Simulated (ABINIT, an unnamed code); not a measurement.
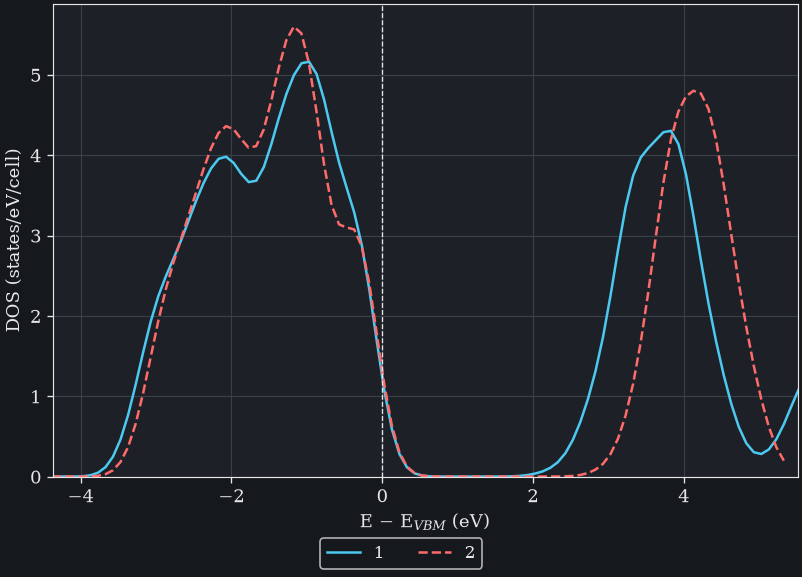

Total densities of states of CdI2-type PbI$_{2}$, space group P-3m1 (No. 164), 3 atoms in the cell (a = 4.555 Å, c = 6.977 Å (hexagonal axes)), by two methods on the same cell. The DOS curves are built from the levels of the k mesh with Gaussians 0.55 eV wide, which also blur the band edges; ripples of that width can come from the mesh. Each is counted from its own valence-band top.

### Which curve is which? The methods: TB-mBJ (ABINIT), PBE (unnamed-code LAPW).

1 is PBE (unnamed-code LAPW); 2 is TB-mBJ (ABINIT). PBE (unnamed-code LAPW) gives a gap of 2.21 eV and TB-mBJ (ABINIT) gives a gap of 2.95 eV.

Settings. PBE (unnamed-code LAPW): all-electron LAPW, no spin polarisation, no spin-orbit coupling, 7×7×4 k mesh, Fermi-Dirac smearing of 0.05 eV (unnamed code). TB-mBJ (ABINIT): JTH PAW LDA v2.0, no spin polarisation, no spin-orbit coupling, 7×7×4 k mesh, 707 eV cutoff, Fermi-Dirac smearing of 0.05 eV (ABINIT).

Gaps are the smallest over all k points computed. The two runs differ in program as well. Spin-orbit coupling is left out, which matters for Pb and I. TB-mBJ (ABINIT): the constant c of TB-mBJ comes from the pseudo density here, which moves gaps by up to 0.3 eV between sets of potentials. TB-mBJ (ABINIT): the PAW data sets were made with another functional.

Wall time with 3 atoms in the input: PBE band structure in the unnamed code, 22 s on 2 threads of Arm Neoverse V1. The times give a sense of scale. The hosts were shared, so the times are rough. The unnamed code was a development build.
